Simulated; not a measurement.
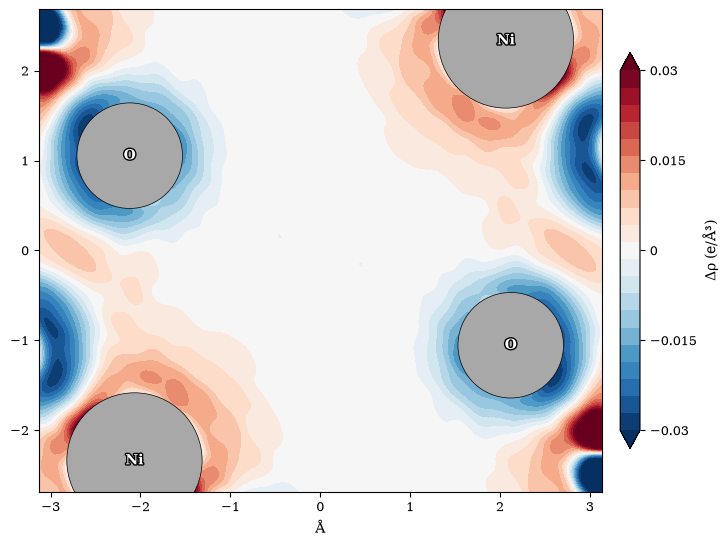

NiO$_{2}$. Difference of the valence pseudo-densities of two functionals at the same geometry, on the (101̄) plane of the calculation cell: one of PBE and r2SCAN less the other.

Space group R-3m; a structure taken from a database or generated by program, which may or may not match a known phase; computed without spin polarisation.

Both computed with an electronic-structure code (plane waves, PAW), on the same k-point mesh. Grey discs cover the atomic cores.

```
CELL_PARAMETERS angstrom
2.82134 0.00000 0.00000
-1.41067 0.81445 5.31985
1.41067 -2.44336 0.00000
ATOMIC_POSITIONS crystal
Ni 0.00000 0.00000 0.00000
O 0.72568 0.17704 0.72568
O 0.27432 0.82296 0.27432
```

> Which was subtracted from which, and what does the map show?

It is PBE less r2SCAN. Against r2SCAN, PBE gives more density around Ni (+0.009 e/Å³ on average at 1.0 Å from the nucleus) and less density around O (−0.014 e/Å³ on average at 0.7 Å from the nucleus).

Wall times with 3 atoms in the input: PBE single point, 45 s; r2SCAN single point, 67 s. They ran on one thread of Arm Neoverse V2. The times give a sense of scale, and aren't a controlled comparison. The hosts were shared with other jobs. The program was a development build.
